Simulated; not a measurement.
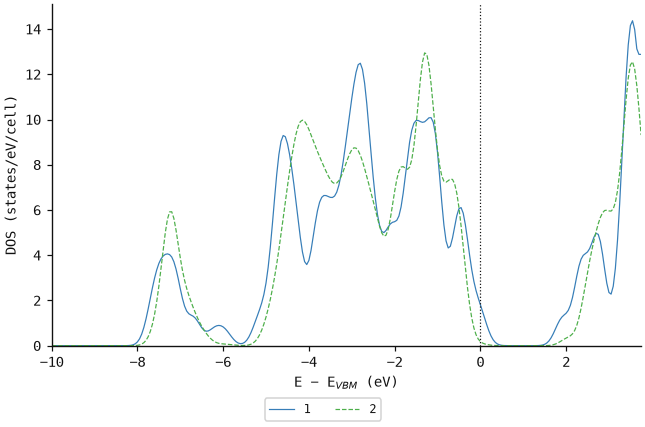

Densities of states of two runs on TiPbO₃, space group P4mm, 10 atoms in the cell, each from its own valence-band top, built from the levels of each run's k mesh with Gaussians 0.4 eV wide, which blur the band edges.

Input of the base run:

```
crystal:
  lattice:
    - [3.97458115, 0.0, 0.0]
    - [0.0, 7.9491623, 0.0]
    - [0.0, 0.0, 4.05402444]
  atoms:
    - { symbol: Pb, position: [0.0, 0.0, 0.0] }
    - { symbol: Pb, position: [0.0, 0.5, 0.0] }
    - { symbol: Ti, position: [0.5, 0.25, 0.523] }
    - { symbol: Ti, position: [0.5, 0.75, 0.523] }
    - { symbol: O, position: [0.5, 0.25, 0.066] }
    - { symbol: O, position: [0.5, 0.75, 0.066] }
    - { symbol: O, position: [0.5, 0.0, 0.567] }
    - { symbol: O, position: [0.5, 0.5, 0.567] }
    - { symbol: O, position: [0.0, 0.25, 0.567] }
    - { symbol: O, position: [0.0, 0.75, 0.567] }
  symmetry: { tolerance: 0.0003 }
kpoints:
  mp_grid: { grid: [5, 3, 5], shift: [0, 0, 0] }
magnetization:
  spin_polarized: false
scf:
  occupations: { method: fermi_dirac }
hamiltonian:
  pseudopotentials: { kind: paw }
  xc: r2scan
basis:
  ecutwfc: 500
output:
  forces: true
  stress: true
  eigenvalues: true
```

Run as:
```bash
dft run input.yaml --threads 1 --pin off --max-ram 2560MiB --backend cpu --events-out ev --progress --plain --runs-dir out
```

The second run changes kpoints.mp_grid.grid from [5, 3, 5] to [2, 2, 2] and scf.lower_state_search from the default to standard.

**Which curve is the changed run?**

Curve 1. The base run has a gap of 2.04 eV on its mesh; the changed run has a gap of 1.91 eV on its mesh. The coarser mesh has fewer levels, so its curve breaks up into taller, sparser peaks. The free energy rises by 57 meV an atom. The changed setting is too loose to trust, so the base run is the one to use.

On the base run: The atoms aren't at rest in this cell (largest force 0.5 eV/Å), so the relaxed material can differ. Spin-orbit coupling is left out, which matters for Pb.

Of two timed runs behind this (inputs of 10 atoms), the shorter took 15 s of wall time and the longer 35 s, on one thread of Arm Neoverse V1. The hosts were shared, and the program was a development build.
